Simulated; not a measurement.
## What a change does: single-point calculation on Cs2NaYCl6

System: Cs2NaYCl6 (Fm-3m, 20 atoms in the cell, total charge −1).
Method of the first run: DFT, PBEsol, plane waves, PAW, no spin polarisation.

The structure derives from a Materials Project entry. Text and figures count atoms from 1; the logs count them from 0 in places.

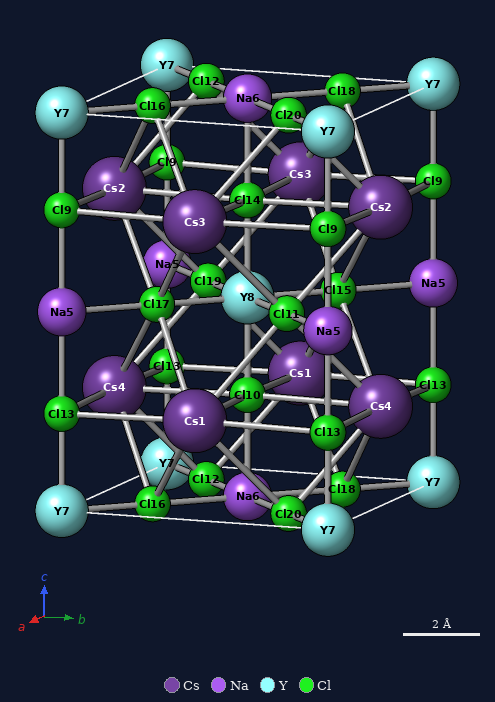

Figure 1. The structure (ball-and-stick view of the cell of the calculation, seen slightly off an axis; atoms are numbered from 1 in the order of the input).

Input, the first run:
```yaml
crystal:
  lattice:
    - [0.0, -5.3301969509, 5.3301969509]
    - [0.0, 5.3301969509, 5.3301969509]
    - [-10.6603939019, 0.0, 0.0]
  atoms:
    - { symbol: Cs, position: [0.0, 0.5, 0.25] }
    - { symbol: Cs, position: [0.5, 0.0, 0.75] }
    - { symbol: Cs, position: [0.0, 0.5, 0.75] }
    - { symbol: Cs, position: [0.5, 0.0, 0.25] }
    - { symbol: Na, position: [0.0, 0.0, 0.5] }
    - { symbol: Na, position: [0.5, 0.5, 0.0] }
    - { symbol: "Y", position: [0.0, 0.0, 1.0] }
    - { symbol: "Y", position: [0.5, 0.5, 0.5] }
    - { symbol: Cl, position: [0.0, 1.0, 0.7557170446] }
    - { symbol: Cl, position: [0.5, 0.5, 0.2557170446] }
    - { symbol: Cl, position: [0.7442829554, 0.7442829554, 0.5] }
    - { symbol: Cl, position: [0.2442829554, 0.2442829554, 0.0] }
    - { symbol: Cl, position: [0.0, 1.0, 0.2442829554] }
    - { symbol: Cl, position: [0.5, 0.5, 0.7442829554] }
    - { symbol: Cl, position: [0.2557170446, 0.7442829554, 0.5] }
    - { symbol: Cl, position: [0.7557170446, 0.2442829554, 0.0] }
    - { symbol: Cl, position: [0.7442829554, 0.2557170446, 0.5] }
    - { symbol: Cl, position: [0.2442829554, 0.7557170446, 0.0] }
    - { symbol: Cl, position: [0.2557170446, 0.2557170446, 0.5] }
    - { symbol: Cl, position: [0.7557170446, 0.7557170446, 0.0] }
basis:
  ecutwfc: 420
  xc_grid: 2
kpoints:
  mp_grid: { grid: [3, 3, 3], shift: [0.5, 0.5, 0.5] }
hamiltonian:
  xc: pbesol
scf:
  occupations: { method: gaussian, width: 0.02 }
  algorithm: direct_min
output:
  forces: true
  eigenvalues: true
  stress: true
total_charge: -1
```

Command:
```bash
dft run input.yaml --threads 8 --pin off --max-ram 14336MiB --backend cpu --events-out ev --progress --plain --runs-dir out
```

Hardware: 8 threads of Arm Neoverse V1, 24 GiB of memory available, shared host.

Output, shortened to warnings, some set-up lines, iterations and results (the first run):
```
Basis set: ecut = 420 eV, 11875 PW (Γ), exchange–correlation on 108×108×144 points (8 copies of the dense FFT grid, shifted against one another)
Symmetry: 32 space group operations
k-points: 6 of 27
Initial density: superposition of atomic densities (neutral atoms scaled as one to the charged cell's electrons: chi_scale 0, normalization atom), corrected by the library's trained network
[...]
SCF iter   1: F=—  HF=-45650.626050 eV  |F-HF|=—  |Δ(HF+E_count)|=         —  Δρ=1.03e-2  dr2=9.84e-1  ethr=1.77e-3  ⟨swp⟩=16.7  Hψ=2844  notcnv=2
SCF iter   2: F=—  HF=-45650.487726 eV  |F-HF|=—  |Δ(HF+E_count)|=   1.38e-1  Δρ=7.56e-3  dr2=3.88e-1  ethr=6.11e-4  ⟨swp⟩=7.7  Hψ=1855  notcnv=0  defer=11
SCF iter   3: F=—  HF=-45650.350483 eV  |F-HF|=—  |Δ(HF+E_count)|=   1.37e-1  Δρ=1.88e-3  dr2=5.06e-2  ethr=2.41e-4  ⟨swp⟩=8.7  Hψ=1455  notcnv=1  defer=8
SCF iter   4: F=—  HF=-45650.337148 eV  |F-HF|=—  |Δ(HF+E_count)|=   1.33e-2  Δρ=7.11e-4  dr2=6.26e-3  ethr=3.15e-5  ⟨swp⟩=7.8  Hψ=1605  notcnv=0  defer=14
SCF iter   5: F=—  HF=-45650.335550 eV  |F-HF|=—  |Δ(HF+E_count)|=   1.60e-3  Δρ=1.37e-4  dr2=1.62e-4  ethr=8.56e-8  ⟨swp⟩=5.0  Hψ=2791  notcnv=0  defer=3
SCF iter   6: F=—  HF=-45650.335511 eV  |F-HF|=—  |Δ(HF+E_count)|=   3.96e-5  Δρ=2.07e-5  dr2=3.92e-6  ethr=8.56e-8  ⟨swp⟩=4.2  Hψ=1191  notcnv=0  defer=2
SCF iter   7: F=-45650.335509 eV  HF=-45650.335509 eV  |F-HF|=8.70e-9  |Δ(HF+E_count)|=   1.21e-6  Δρ=1.65e-6  dr2=1.23e-8  ethr=2.44e-9  ⟨swp⟩=3.8  Hψ=1244  notcnv=0  defer=2
SCF 1 converged in 7 iterations: F = -45650.335509 eV  dr2 = 1.23e-8
  Residual-converged pass: ⟨swp⟩=4.2  Hψ=1744  notcnv=0  max |occ|·‖R‖ = 5.9e-6 eV (tolerance 6.7e-6 eV)  dr2=1.78e-8  dr2_onsite=9.40e-10  max |Δocc| = 2.1e-8
SCF converged after 7 iterations
Stability not checked: this state was not tested for a lower state beside it, because a direct minimisation reached the state, and no test of it is asked (direct_minimisation; see scf.lower_state_search)
Free energy (F): -45650.335509 eV
Harris-Foulkes:  -45650.335509 eV  (|F-HF|=8.70e-9)
Internal energy: -45650.329383 eV  (E = F + TS)
E sigma→0 (E₀):  -45650.332446 eV
Entropy (-TS):   -0.006127 eV (-0.306 meV/atom)
Fermi energy:    7.670410 eV
--- Per-component energies (eV) ---
  E_band       = -1151.227037
  E_kinetic    = 3373.437745
  E_local      = -8627.596462  (includes V_loc(G=0)·N_el)
  E_nonlocal   = 807.727839
  E_hartree    = 3007.196544
  E_xc         = -2397.894574
  E_vxc        = -2476.569196  (∫ρ·V_xc dr)
  E_paw        = -33690.561668  (= ΣΔE_a)
  E_vpaw       = -242.624444  (= ΣTr[D̂ρ^β])
  E_aug_tail   = 0.001080  (compensation charges beyond the density's cutoff)
  E_ewald      = -8124.564646
  E_core_change = 1.924759  (= ΣΔE_core)
  E_smearing   = -0.006127  (= −TS)
  E_closure    = 0.000000  (closes the sum)
  E_deformation_potential = -10.981301  (in the stress; not in F)
  Σ components = -45650.335509   (vs F -45650.335509, Δ=0.00e0)
--- Forces (eV/Å), atoms counted from 1 ---
  atom   1  Cs     0.00000000     0.00000000     0.00000000
  atom   2  Cs     0.00000000     0.00000000     0.00000000
  atom   3  Cs     0.00000000     0.00000000     0.00000000
  atom   4  Cs     0.00000000     0.00000000     0.00000000
  atom   5  Na    -0.00000000     0.00000000     0.00000000
  atom   6  Na     0.00000000     0.00000000     0.00000000
  atom   7  Y      0.00000000    -0.00000000    -0.00000000
  atom   8  Y      0.00000000    -0.00000000    -0.00000000
  atom   9  Cl     0.25769483    -0.00000000    -0.00000000
  atom  10  Cl     0.25769483    -0.00000000    -0.00000000
  atom  11  Cl     0.00000000    -0.00000000     0.25026712
  atom  12  Cl     0.00000000    -0.00000000     0.25026712
  atom  13  Cl    -0.25769483    -0.00000000     0.00000000
  atom  14  Cl    -0.25769483    -0.00000000     0.00000000
  atom  15  Cl     0.00000000     0.25026712     0.00000000
  atom  16  Cl     0.00000000     0.25026712     0.00000000
  atom  17  Cl     0.00000000    -0.25026712    -0.00000000
  atom  18  Cl     0.00000000    -0.25026712    -0.00000000
  atom  19  Cl     0.00000000     0.00000000    -0.25026712
  atom  20  Cl     0.00000000     0.00000000    -0.25026712
  max |Σ_I F_I| component: 1.73e-18 eV/Å
--- Stress (GPa, compression-positive) ---
       -0.330714       0.000000      -0.000000
[...]
```

For the second run the input was changed thus:
```diff
-  mp_grid: { grid: [3, 3, 3], shift: [0.5, 0.5, 0.5] }
+  mp_grid: { grid: [2, 2, 2], shift: [0.5, 0.5, 0.5] }
-  algorithm: direct_min
-total_charge: -1
```

Predict how the results change.

The total energies belong to different systems, so their difference says nothing on which is more stable or more accurate. A gap of 5.22 eV opens on the mesh, where the first run has none. The pressure goes from −0.36 to −0.04 GPa. The largest force goes from 0.258 to 0.002 eV/Å. A charged cell is computed with a uniform neutralising background, so its energy and pressure depend on the cell and aren't those of a real crystal. The irreducible k-points go from 6 to 1.

Output, shortened to warnings, some set-up lines, iterations and results (the second run):
```
Basis set: ecut = 420 eV, 11875 PW (Γ), exchange–correlation on 108×108×144 points (8 copies of the dense FFT grid, shifted against one another)
Symmetry: 32 space group operations
k-points: 1 of 8
Initial density: superposition of atomic densities (neutral atoms: chi_scale 0, normalization atom), corrected by the library's trained network
[...]
SCF iter   1: F=—  HF=-45657.852105 eV  |F-HF|=—  |Δ(HF+E_count)|=         —  Δρ=3.55e-3  dr2=1.22e-1  ethr=1.77e-3  ⟨swp⟩=8.0  Hψ=490  notcnv=0  defer=1
SCF iter   2: F=—  HF=-45657.818921 eV  |F-HF|=—  |Δ(HF+E_count)|=   3.32e-2  Δρ=1.20e-3  dr2=1.09e-2  ethr=7.61e-5  ⟨swp⟩=3.0  Hψ=158  notcnv=0  defer=14
SCF iter   3: F=—  HF=-45657.817563 eV  |F-HF|=—  |Δ(HF+E_count)|=   1.36e-3  Δρ=4.33e-4  dr2=1.01e-3  ethr=6.81e-6  ⟨swp⟩=2.0  Hψ=146  notcnv=0  defer=7
SCF iter   4: F=—  HF=-45657.817940 eV  |F-HF|=—  |Δ(HF+E_count)|=   3.78e-4  Δρ=6.61e-5  dr2=3.97e-5  ethr=6.31e-7  ⟨swp⟩=3.0  Hψ=166  notcnv=0  defer=7
SCF iter   5: F=—  HF=-45657.817558 eV  |F-HF|=—  |Δ(HF+E_count)|=   3.82e-4  Δρ=2.18e-5  dr2=2.99e-6  ethr=2.48e-8  ⟨swp⟩=2.0  Hψ=166  notcnv=0  defer=7
SCF iter   6: F=—  HF=-45657.817564 eV  |F-HF|=—  |Δ(HF+E_count)|=   5.51e-6  Δρ=6.40e-6  dr2=3.10e-7  ethr=1.87e-9  ⟨swp⟩=2.0  Hψ=166  notcnv=0  defer=7
SCF iter   7: F=-45657.817564 eV  HF=-45657.817564 eV  |F-HF|=1.52e-8  |Δ(HF+E_count)|=   4.12e-7  Δρ=1.94e-6  dr2=3.52e-8  ethr=6.25e-11  ⟨swp⟩=13.0  Hψ=399  notcnv=0
SCF 1 converged in 7 iterations: F = -45657.817564 eV  dr2 = 3.52e-8
SCF converged after 7 iterations
Free energy (F): -45657.817564 eV
Harris-Foulkes:  -45657.817564 eV  (|F-HF|=1.52e-8)
Internal energy: -45657.817564 eV  (E = F + TS)
E sigma→0 (E₀):  -45657.817564 eV
Fermi energy:    4.707515 eV
--- Per-component energies (eV) ---
  E_band       = -1169.882206
  E_kinetic    = 3356.919576
  E_local      = -8612.509440  (includes V_loc(G=0)·N_el)
  E_nonlocal   = 805.704096
  E_hartree    = 2993.178080
  E_xc         = -2388.926283
  E_vxc        = -2464.720616  (∫ρ·V_xc dr)
  E_paw        = -33689.544786  (= ΣΔE_a)
  E_vpaw       = -241.642006  (= ΣTr[D̂ρ^β])
  E_aug_tail   = 0.001081  (compensation charges beyond the density's cutoff)
  E_ewald      = -8124.564646
  E_core_change = 1.924759  (= ΣΔE_core)
  E_smearing   = -0.000000  (= −TS)
  E_closure    = 0.000000  (closes the sum)
  Σ components = -45657.817564   (vs F -45657.817564, Δ=0.00e0)
--- Forces (eV/Å), atoms counted from 1 ---
  atom   1  Cs    -0.00000000     0.00000000     0.00000000
  atom   2  Cs    -0.00000000     0.00000000     0.00000000
  atom   3  Cs     0.00000000    -0.00000000     0.00000000
  atom   4  Cs    -0.00000000    -0.00000000     0.00000000
  atom   5  Na     0.00000000    -0.00000000     0.00000000
  atom   6  Na     0.00000000     0.00000000     0.00000000
  atom   7  Y      0.00000000    -0.00000000     0.00000000
  atom   8  Y      0.00000000     0.00000000     0.00000000
  atom   9  Cl     0.00189182     0.00000000     0.00000000
  atom  10  Cl     0.00189182     0.00000000     0.00000000
  atom  11  Cl    -0.00000000    -0.00000000     0.00197097
  atom  12  Cl    -0.00000000     0.00000000     0.00197097
  atom  13  Cl    -0.00189182     0.00000000     0.00000000
  atom  14  Cl    -0.00189182     0.00000000     0.00000000
  atom  15  Cl     0.00000000     0.00197097    -0.00000000
  atom  16  Cl     0.00000000     0.00197097    -0.00000000
  atom  17  Cl    -0.00000000    -0.00197097     0.00000000
  atom  18  Cl    -0.00000000    -0.00197097     0.00000000
  atom  19  Cl     0.00000000     0.00000000    -0.00197097
  atom  20  Cl     0.00000000     0.00000000    -0.00197097
  max |Σ_I F_I| component: 4.77e-18 eV/Å
--- Stress (GPa, compression-positive) ---
       -0.002607       0.000000       0.000000
        0.000000      -0.053067      -0.000000
        0.000000      -0.000000      -0.053067
  P = ⅓ Tr σ = -0.0362 GPa (-0.362 kbar)
```

The two runs side by side:

```csv
quantity,the first run,the second run
outcome,converged,converged
free energy per atom (eV),−2282.5168,−2282.8909
gap on the mesh (eV),0.00,5.22
pressure (GPa),−0.36,−0.04
largest force (eV/Å),0.258,0.002
irreducible k-points,6,1
plane waves at Γ,11875,11875
SCF iterations,–,7
wall time (shared host),23 s,1.8 s
```

For the first run: The cell holds an odd number of electrons but the run has no spin polarisation.
